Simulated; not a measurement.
## WTe2: a failed or faulty run and its cure

System: WTe2 (P-6m2, 3 atoms in the cell).
Method of run A: DFT, PBE, dispersion d3bj, plane waves, PAW, no spin polarisation.

The structure derives from a Materials Project entry. The run did not end well. Text and figures count atoms from 1; the logs count them from 0 in places.

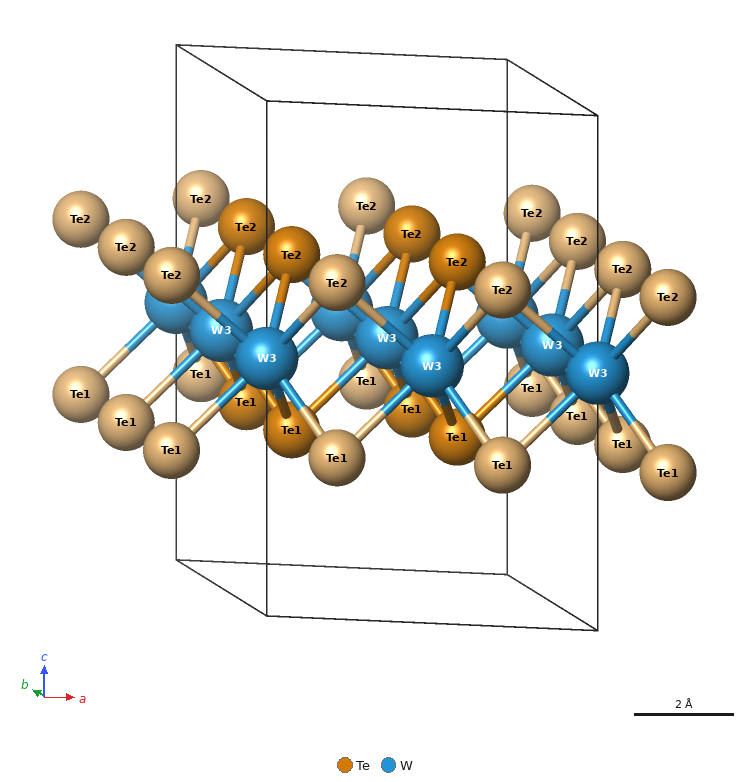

The input geometry (ball-and-stick view of the 2 × 2 repeat of the cell, with the vacuum cut short, seen slightly off an axis; neighbours outside the cell are drawn fainter; atoms are numbered from 1 in the order of the input).

**Input file, run A**
```yaml
crystal:
  lattice:
    - [3.4715769632, 0.0, 0.0]
    - [-1.7357884816, 3.0064738413, 0.0]
    - [0.0, 0.0, 15.6016070539]
  atoms:
    - { symbol: Te, position: [0.3333333333, 0.6666666667, 0.8844064885] }
    - { symbol: Te, position: [0.3333333333, 0.6666666667, 0.1155935115] }
    - { symbol: W, position: [0.0, 0.0, 0.0] }
basis:
  ecutwfc: 30
kpoints:
  mp_grid: { grid: [9, 9, 2] }
hamiltonian:
  xc: pbe
  dispersion: d3bj
scf:
  occupations: { method: gaussian, width: 0.02 }
  max_iter: 100
output:
  forces: true
  eigenvalues: true
  stress: true
relax:
  adjacent_minimum: "off"
  f_tol: 0.01
  max_steps: 30
  cell: { stress_tol: 0.1, fix: [volume] }
```

Launched with:
```bash
dft run input.yaml --threads 1 --pin off --max-ram 2560MiB --backend cpu --events-out ev --progress --plain --runs-dir out
```

Hardware: 1 thread of Intel Xeon @ 2.90GHz (Ice Lake), 64 GiB of memory available, shared host.

**Output, shortened to warnings, some set-up lines, iterations and results (run A)**
```
Warning: basis.ecutwfc = 30 eV is below the records' recommended 420 eV, and the density's cutoff is lower with it unless basis.ecutrho_ratio is high enough to keep the records' density cutoff: compare with a run at a higher cutoff
WARN: dispersion: an atom stands within reach of a switch of its C6 between two reference coordination numbers of its element: through that C6 alone, e_disp changes by 0.025 eV or more while the distances to its neighbours run over a stretch of 0.05 Å that contains this geometry (sites counted from 0 in the run's list of atoms or, in a supercell that it derives, in that cell's: here a list of 3) …
WARN: dispersion: an atom stands within reach of a switch of its C6 between two reference coordination numbers of its element: through that C6 alone, e_disp changes by 0.025 eV or more while the distances to its neighbours run over a stretch of 0.05 Å that contains this geometry (sites counted from 0 in the run's list of atoms or, in a supercell that it derives, in that cell's: here a list of 3) …
WARN: dispersion: an atom stands within reach of a switch of its C6 between two reference coordination numbers of its element: through that C6 alone, e_disp changes by 0.025 eV or more while the distances to its neighbours run over a stretch of 0.05 Å that contains this geometry (sites counted from 0 in the run's list of atoms or, in a supercell that it derives, in that cell's: here a list of 3) …
WARN: dispersion: an atom stands within reach of a switch of its C6 between two reference coordination numbers of its element: through that C6 alone, e_disp changes by 0.025 eV or more while the distances to its neighbours run over a stretch of 0.05 Å that contains this geometry (sites counted from 0 in the run's list of atoms or, in a supercell that it derives, in that cell's: here a list of 3) …
Basis set: ecut = 30 eV, 67 PW (Γ), exchange–correlation on 16×16×60 points (8 copies of the dense FFT grid, shifted against one another)
Symmetry: 12 space group operations
k-points: 24 of 162 (time reversal used)
Initial density: superposition of atomic densities (neutral atoms: chi_scale 0, normalization atom), corrected by the library's trained network
[...]
SCF iter   1: F=—  HF=-23160.084353 eV  |F-HF|=—  |Δ(HF+E_count)|=         —  Δρ=9.34e-1  dr2=2.98e3  ethr=1.77e-3  ⟨swp⟩=1.0  Hψ=1475  notcnv=0
SCF iter   2: F=—  HF=-21720.919450 eV  |F-HF|=—  |Δ(HF+E_count)|=    1.44e3  Δρ=1.12e-1  dr2=8.90e1  ethr=1.77e-3  ⟨swp⟩=9.4  Hψ=4842  notcnv=0  defer=20
SCF iter   3: F=—  HF=-21681.777143 eV  |F-HF|=—  |Δ(HF+E_count)|=    3.91e1  Δρ=4.00e-2  dr2=3.20e1  ethr=1.77e-3  ⟨swp⟩=7.6  Hψ=2489  notcnv=0  defer=27
SCF iter   4: F=—  HF=-21668.053600 eV  |F-HF|=—  |Δ(HF+E_count)|=    1.37e1  Δρ=2.05e-2  dr2=1.19e1  ethr=1.77e-3  ⟨swp⟩=6.9  Hψ=2289  notcnv=0  defer=23
SCF iter   5: F=—  HF=-21660.164363 eV  |F-HF|=—  |Δ(HF+E_count)|=    7.89e0  Δρ=9.85e-3  dr2=1.61e0  ethr=1.77e-3  ⟨swp⟩=6.9  Hψ=2185  notcnv=0  defer=27
[... 384 lines ...]
SCF iter  14: F=—  HF=-21786.865301 eV  |F-HF|=—  |Δ(HF+E_count)|=  8.44e-10  Δρ=3.03e-7  dr2=8.23e-10  ethr=3.05e-11  ⟨swp⟩=2.2  Hψ=942  notcnv=0
SCF iter  15: F=—  HF=-21786.865301 eV  |F-HF|=—  |Δ(HF+E_count)|=  1.82e-11  Δρ=2.78e-7  dr2=7.85e-10  ethr=1.79e-12  ⟨swp⟩=2.0  Hψ=979  notcnv=0
SCF iter  16: F=-21786.865301 eV  HF=-21786.865301 eV  |F-HF|=7.28e-12  |Δ(HF+E_count)|=  5.46e-11  Δρ=1.56e-8  dr2=1.97e-12  ethr=1.00e-12  ⟨swp⟩=4.0  Hψ=2637  notcnv=0
SCF 30 converged in 16 iterations: F = -21786.865301 eV  dr2 = 1.97e-12
relax step  30: F+E_penalty+E_count = -21786.86530147 eV  Δ(F+E_penalty+E_count) = +3.056e-1 eV  max|allowed force component| = 1.147e0 eV/Å  Δτ_max = 0.0061 Å  P = -106.904 …
Step failed. What follows is not a result of the run: it is the report of the last solve that finished, which converged after 16 SCF iterations.
Free energy (F): -21786.865301 eV
Harris-Foulkes:  -21786.865301 eV  (|F-HF|=7.28e-12)
Internal energy: -21786.864602 eV  (E = F + TS)
E sigma→0 (E₀):  -21786.864952 eV
Entropy (-TS):   -0.000699 eV (-0.233 meV/atom)
Fermi energy:    7.319679 eV
--- Per-component energies (eV) ---
  E_band       = -1054.450045
  E_kinetic    = 766.256582
  E_local      = -21866.842552  (includes V_loc(G=0)·N_el)
  E_nonlocal   = 16.611438
  E_hartree    = 10366.688627
  E_xc         = -648.772059
  E_vxc        = -639.473648  (∫ρ·V_xc dr)
  E_paw        = -17124.044881  (= ΣΔE_a)
  E_vpaw       = -63.482680  (= ΣTr[D̂ρ^β])
  E_aug_tail   = -0.896250  (compensation charges beyond the density's cutoff)
  E_ewald      = 6705.328093
  E_disp       = -1.193600  (pairwise vdW)
  E_smearing   = -0.000699  (= −TS)
  E_closure    = 0.000000  (closes the sum)
  Σ components = -21786.865301   (vs F -21786.865301, Δ=0.00e0)
--- Forces (eV/Å), atoms counted from 1 ---
  atom   1  Te    -0.00000000    -0.00000000     1.14685016
  atom   2  Te    -0.00000000    -0.00000000    -1.14685016
  atom   3  W     -0.00000000     0.00000000     0.00000000
  max |Σ_I F_I| component: 2.22e-16 eV/Å
--- Stress (GPa, compression-positive) ---
    -1010.949246       0.000000       0.000000
        0.000000   -1010.949246       0.000000
        0.000000       0.000000   -1113.706302
  P = ⅓ Tr σ = -1045.2016 GPa (-10452.016 kbar)
End of that report.
this run last wrote the structure of step 30 to [file]
[...]
```

**Diagnose this run and give a change of the input that cures it.**

A setting was made wrong on purpose: a cutoff far too low (`basis.ecutwfc`). The plane-wave basis is far from complete, so energies, forces and above all the stress are wrong. The run did not converge: “variable-cell relaxation did not converge after 30 `relax_step` rows, as none of its last 4 fresh-basis SCF(s) at a relaxed cell met both thresholds with a finite energy …” Its last values are not results. Notes on the run: the cutoff is below the recommended one.

A run of the same system that converges differs from this input as follows (lines with − go, lines with + come):
```diff
-  ecutwfc: 30
+  ecutwfc: 420
-  max_iter: 100
```

**Output, shortened to warnings, some set-up lines, iterations and results (run B)**
```
Basis set: ecut = 420 eV, 3155 PW (Γ), exchange–correlation on 48×48×216 points (8 copies of the dense FFT grid, shifted against one another)
Symmetry: 12 space group operations
k-points: 24 of 162 (time reversal used)
Initial density: superposition of atomic densities (neutral atoms: chi_scale 0, normalization atom), corrected by the library's trained network
[...]
SCF iter   1: F=—  HF=-24346.057218 eV  |F-HF|=—  |Δ(HF+E_count)|=         —  Δρ=3.15e-3  dr2=8.20e-3  ethr=1.77e-3  ⟨swp⟩=9.9  Hψ=3456  notcnv=0
SCF iter   2: F=—  HF=-24346.061346 eV  |F-HF|=—  |Δ(HF+E_count)|=   4.13e-3  Δρ=1.71e-3  dr2=2.57e-3  ethr=1.78e-5  ⟨swp⟩=2.2  Hψ=1488  notcnv=0  defer=24
SCF iter   3: F=—  HF=-24346.063896 eV  |F-HF|=—  |Δ(HF+E_count)|=   2.55e-3  Δρ=3.17e-4  dr2=3.67e-4  ethr=5.59e-6  ⟨swp⟩=2.2  Hψ=958  notcnv=0  defer=24
SCF iter   4: F=—  HF=-24346.063889 eV  |F-HF|=—  |Δ(HF+E_count)|=   6.43e-6  Δρ=1.52e-4  dr2=1.43e-4  ethr=7.98e-7  ⟨swp⟩=2.0  Hψ=800  notcnv=0  defer=24
SCF iter   5: F=—  HF=-24346.063882 eV  |F-HF|=—  |Δ(HF+E_count)|=   6.92e-6  Δρ=5.43e-5  dr2=9.46e-6  ethr=3.10e-7  ⟨swp⟩=2.0  Hψ=768  notcnv=0  defer=24
[... 46 lines ...]
SCF iter   4: F=—  HF=-24346.093097 eV  |F-HF|=—  |Δ(HF+E_count)|=   7.86e-6  Δρ=1.57e-6  dr2=1.16e-8  ethr=2.72e-11  ⟨swp⟩=3.2  Hψ=1068  notcnv=0
SCF iter   5: F=—  HF=-24346.093097 eV  |F-HF|=—  |Δ(HF+E_count)|=   1.62e-7  Δρ=5.55e-7  dr2=1.13e-9  ethr=2.52e-11  ⟨swp⟩=1.7  Hψ=701  notcnv=0
SCF iter   6: F=-24346.093097 eV  HF=-24346.093097 eV  |F-HF|=3.42e-9  |Δ(HF+E_count)|=   2.27e-8  Δρ=1.73e-7  dr2=9.96e-11  ethr=1.00e-12  ⟨swp⟩=5.4  Hψ=2965  notcnv=0
SCF 6 converged in 6 iterations: F = -24346.093097 eV  dr2 = 9.96e-11
relax step   6: F+E_penalty+E_count = -24346.09309734 eV  Δ(F+E_penalty+E_count) = +2.070e-6 eV  max|allowed force component| = 4.693e-5 eV/Å  Δτ_max = 0.0000 Å  P = -0.036 …
basis re-selected at this cell: Δ(F+E_penalty+E_count) = +2.070e-6 eV, ΔP = -0.001 GPa vs the last step (what re-selecting the basis moved, of the pressure what is left beyond the Pulay correction that the steps carried, after the strain that the cell walked since its last selection, with what the …
SCF converged after 6 iterations
Free energy (F): -24346.093097 eV
Harris-Foulkes:  -24346.093097 eV  (|F-HF|=3.42e-9)
Internal energy: -24346.093097 eV  (E = F + TS)
E sigma→0 (E₀):  -24346.093097 eV
Fermi energy:    4.011676 eV
--- Per-component energies (eV) ---
  E_band       = -1034.183682
  E_kinetic    = 813.175778
  E_local      = -21270.134292  (includes V_loc(G=0)·N_el)
  E_nonlocal   = -618.296901
  E_hartree    = 10687.763757
  E_xc         = -515.779505
  E_vxc        = -447.513593  (∫ρ·V_xc dr)
  E_paw        = -17888.508582  (= ΣΔE_a)
  E_vpaw       = -886.941834  (= ΣTr[D̂ρ^β])
  E_aug_tail   = -0.000397  (compensation charges beyond the density's cutoff)
  E_ewald      = 4446.860689
  E_disp       = -1.173644  (pairwise vdW)
  E_smearing   = -0.000000  (= −TS)
  E_closure    = 0.000000  (closes the sum)
  Σ components = -24346.093097   (vs F -24346.093097, Δ=0.00e0)
--- Forces (eV/Å), atoms counted from 1 ---
  atom   1  Te    -0.00000000     0.00000000     0.00004693
  atom   2  Te    -0.00000000     0.00000000    -0.00004693
  atom   3  W      0.00000000     0.00000000     0.00000000
  max |Σ_I F_I| component: 1.16e-17 eV/Å
--- Stress (GPa, compression-positive) ---
       -0.034920       0.000000       0.000000
        0.000000      -0.034920       0.000000
        0.000000       0.000000      -0.038973
  P = ⅓ Tr σ = -0.0363 GPa (-0.363 kbar)
--- Relaxed structure (5 steps of the walk, 4 accepted, 1 SCFs on fresh bases) ---
  F+E_penalty+E_count = -24346.09309734 eV   max|allowed force component| = 4.693e-5 eV/Å   (the final SCF, on the basis selected at the relaxed cell)
  cell:  # Å, volume = 162.8372 Å³
    - [3.510831941680273, 0.0, 0.0]
    - [-1.7554159708401365, 3.040469649912963, 0.0]
    - [0.0, 0.0, 15.254671126740389]
  atoms:
    - { symbol: Te, position: [0.3333333333333334, 0.6666666666666669, 0.8804547844762393] }
    - { symbol: Te, position: [0.3333333333333334, 0.6666666666666669, 0.11954521552376075] }
[...]
```

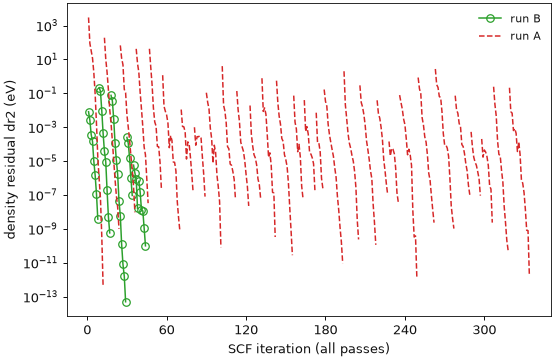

Convergence of the two runs: density residual dr2 against the SCF iteration. A break in a curve parts two SCF passes. Run B takes 44 iterations in all, and run A stops after 334.

**The two runs side by side**

| quantity | run A | run B |
| --- | --- | --- |
| outcome | not converged | converged |
| free energy per atom (eV) | – | −8115.3644 |
| gap on the mesh (eV) | – | 1.19 |
| pressure (GPa) | – | −0.04 |
| volume per atom (Å³) | – | 54.28 |
| largest force (eV/Å) | – | 0.000 |
| SCF iterations | – | 44 |
| irreducible k-points | – | 24 |
| wall time (shared host) | 39 s | 72 s |

Notes on run B: Spin–orbit coupling is left out, which matters for W.
